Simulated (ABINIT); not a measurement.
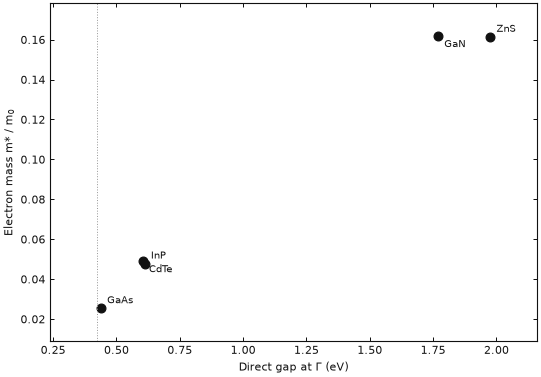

Electron mass at the conduction-band bottom at Γ (harmonic mean of the principal masses, from density-functional perturbation theory in ABINIT) against the direct gap on the same cell, functional and potentials, for zincblende compounds. No spin polarisation, no spin-orbit coupling; potentials: PseudoDojo NC SR LDA v0.4.1 standard, PseudoDojo NC SR PBEsol v0.4 stringent and PseudoDojo NC SR PBEsol v0.4.1 standard.

| compound | functional | a (Å) | gap at Γ (eV) | m*/m0 |
| --- | --- | --- | --- | --- |
| GaAs | PBEsol | 5.654 | 0.438 | 0.0254 |
| CdTe | LDA | 6.410 | 0.604 | 0.049 |
| InP | PBEsol | 5.861 | 0.611 | 0.048 |
| GaN | LDA | 4.507 | 1.769 | 0.162 |
| ZnS | PBEsol | 5.404 | 1.975 | 0.161 |

CdSe (PBEsol, a = 6.141 Å) has a gap of 0.423 eV (dotted line). Estimate its electron mass.

The two-band k·p rule m0/m* = 1 + Ep/Eg turns each pair into an energy Ep: GaAs 16.8, CdTe 11.7, InP 12.2, GaN 9.2 and ZnS 10.3 eV, with a median of 11.7 eV. Ep varies from compound to compound, so the gap fixes the mass only roughly. With the median, m*/m0 = 1/(1 + 11.7/0.423) = 0.035. The run gives 0.043 (Ep = 9.3 eV), so the estimate is 19 % low.

This Ep is only what the two-band rule gives at this level of theory; tabulated Kane energies are larger. An understated gap makes such a mass too light. Spin-orbit coupling is left out, which matters for Te, In, Se and As. The usual form of CdSe is wurtzite, though both occur. The usual form of GaN is wurtzite.

Cost: 12 timed runs behind this (inputs of 2 atoms) took 16 s to 4.4 min of wall time each (median 47 s), on 1 to 4 threads or MPI ranks of various Arm Neoverse and Intel Xeon processors. Among them: LDA single point (2 runs), 16 to 20 s each; PBEsol single point (4 runs), 30 to 51 s each. Launch command of the longest: `abinit run.abi > log 2>&1`. This isn't a like-for-like benchmark. The hosts were shared, so the times are rough.
